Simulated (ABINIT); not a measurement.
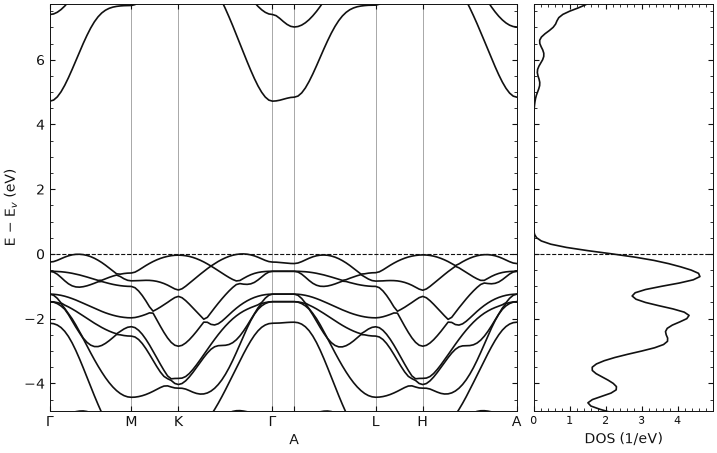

Write a caption that states what the plot shows.

Band structure and density of states of Al$_{2}$O$_{3}$, space group P-6m2, 5 atoms in the cell (a = 2.884 Å, c = 9.337 Å (hexagonal axes)). Method: PBEsol, JTH PAW PBE v2.0, no spin polarisation, no spin-orbit coupling, 11×11×3 k mesh, 626 eV cutoff, Fermi-Dirac smearing of 0.05 eV (ABINIT 10.8.3 (patched build)). Energies are counted from the top of the valence band. The path runs straight from each named point to the next. The DOS curve is built from the levels of the k mesh with Gaussians 0.55 eV wide, which also blur the band edges; ripples of that width can come from the mesh.

The material is gapped. The gap along this path is 4.72 eV and indirect, from the valence-band top between K and Γ to the conduction-band bottom at Γ; the smallest direct gap is 4.97 eV, at Γ. At H the top valence band lies only 0.03 eV lower. The direct gaps are 4.97 eV at Γ and 5.14 eV at A.

The PAW data sets were made with another functional. LDA, GGA and most meta-GGA functionals understate gaps. The usual form of Al2O3 is corundum.

The PBEsol band structure behind this (5 atoms in its input) took 4.6 min (wall time) on one thread of Intel Xeon Platinum 8259CL (Skylake/Cascade Lake). The command was `abinit run.abi > log 2>&1`. The host was shared with other jobs, which can slow a run.
